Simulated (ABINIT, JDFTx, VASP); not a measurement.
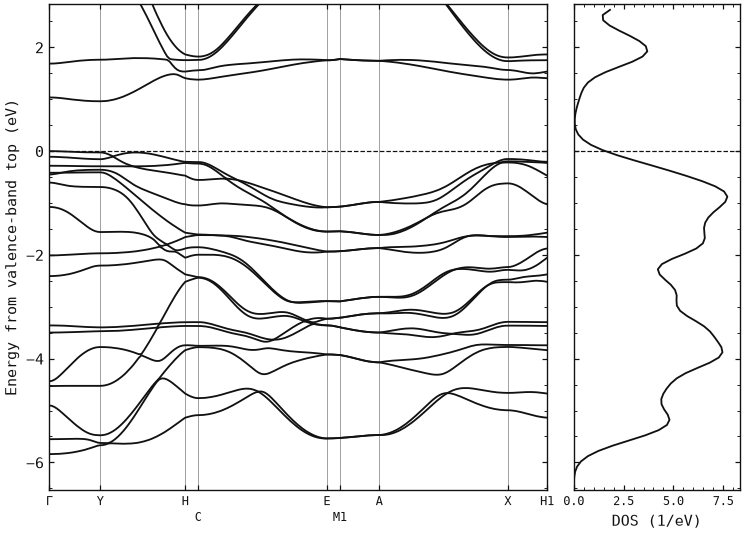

Band structure and density of states. Energies are counted from the top of the valence band. The path runs straight from each named point to the next. The DOS curve is built from the levels of the k mesh with Gaussians 0.55 eV wide, which also blur the band edges; ripples of that width can come from the mesh.

Q: Which of these calculations gave it?
A. CsLiMoO$_{4}$, space group F-43m (No. 216), 7 atoms in the primitive cell (cubic a = 8.403 Å); LDA
B. zincblende InP, space group F-43m (No. 216), 2 atoms in the primitive cell (cubic a = 5.861 Å); PBEsol
C. HfS$_{3}$, space group P2_1/m, 8 atoms in the cell (a = 5.13 Å, b = 3.60 Å, c = 9.17 Å, α = 90.00°, β = 97.56°, γ = 90.00°); LDA

A: C. A semiconductor. The gap along this path is 0.96 eV, from the valence-band top at Γ to the conduction-band bottom at Y; the smallest direct gap, at Y, is only slightly larger at 0.99 eV. At Γ the lowest conduction band lies only 0.07 eV higher. At Y the top valence band lies only 0.03 eV lower. The top valence level at Γ is a single band, not degenerate (spin aside). The next level lies only 0.11 eV lower. The top valence band spans 1.1 eV and the lowest conduction band 0.8 eV.

Level of theory: LDA, JTH PAW LDA v2.0, no spin polarisation, no spin-orbit coupling, 5×7×3 k mesh, 544 eV cutoff, Fermi-Dirac smearing of 0.05 eV; code ABINIT 10.8.3 (patched build).

Spin-orbit coupling is left out, which matters for Hf. LDA, GGA and most meta-GGA functionals understate gaps. The cell is at −4 GPa in this functional. The cell is a database's computed one. In reduced coordinates of the cell that was run, Y is (0, 0, 0.5), H is (−0.471, 0, 0.611), C is (−0.5, 0, 0.5), E is (−0.5, 0.5, 0.5), M1 is (−0.529, 0.5, 0.389), A is (−0.5, 0.5, 0), X is (−0.5, 0, 0) and H1 is (−0.529, 0, 0.389).

Wall times: LDA band structure in ABINIT (8 atoms), 30 min on one thread of Arm Neoverse V1. The times give a sense of scale. The hosts were shared, so the times are rough.
